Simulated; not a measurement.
A periodic structure is given below.

```cif
data_structure
_symmetry_space_group_name_H-M 'P 63 m c'
_symmetry_Int_Tables_number 186
_cell_length_a 4.8277
_cell_length_b 4.8277
_cell_length_c 7.9129
_cell_angle_alpha 90.000
_cell_angle_beta 90.000
_cell_angle_gamma 120.000
_cell_volume 159.72
loop_
_atom_site_label
_atom_site_type_symbol
_atom_site_symmetry_multiplicity
_atom_site_Wyckoff_symbol
_atom_site_fract_x
_atom_site_fract_y
_atom_site_fract_z
_atom_site_occupancy
Cd1 Cd 2 b 0.33333 0.66667 0.00022 1
Te1 Te 2 b 0.33333 0.66667 0.37478 1
```

Interpret the file: composition, symmetry and coordination.

Answer. The material is CdTe. The structure has P6_3mc (No. 186) symmetry and a primitive hexagonal lattice. It belongs to the family called wurtzite. One cell contains 2 Cd, 2 Te, 4 atoms in all. The polyhedra are CdTe4 tetrahedra; they share corners. Each Cd has four Te in a tetrahedral arrangement at 2.96 Å. About every Te there are four Cd in a tetrahedral arrangement at 2.96 Å. The bonds build a three-dimensional framework.

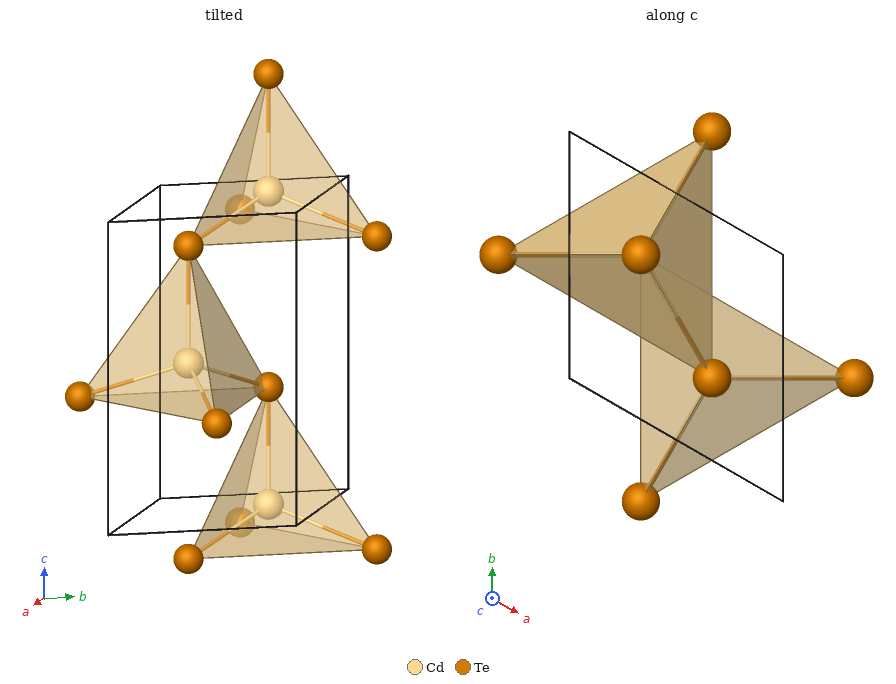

Crystal structure, polyhedral style, seen slightly off an axis and along the c axis. The outline marks the conventional unit cell. Some neighbours outside the box are added.

The model was built from a structure listed in the Materials Project. The cell was then strained or its atoms displaced on purpose. It was relaxed at fixed volume with DFT PBE, scalar-relativistic, plane waves, PAW.

Run time: the PBE fixed-volume relaxation behind this (4 atoms in its input) needed 40 s (wall time) on one thread of Intel Xeon at 2.5 GHz (Skylake/Cascade Lake), with a peak memory of 0.46 GiB. Command: `dft run input.yaml --threads 1 --pin off --max-ram 2560MiB --backend cpu --events-out ev --progress --plain --runs-dir out`. The host was shared with other jobs. The program was a development build.
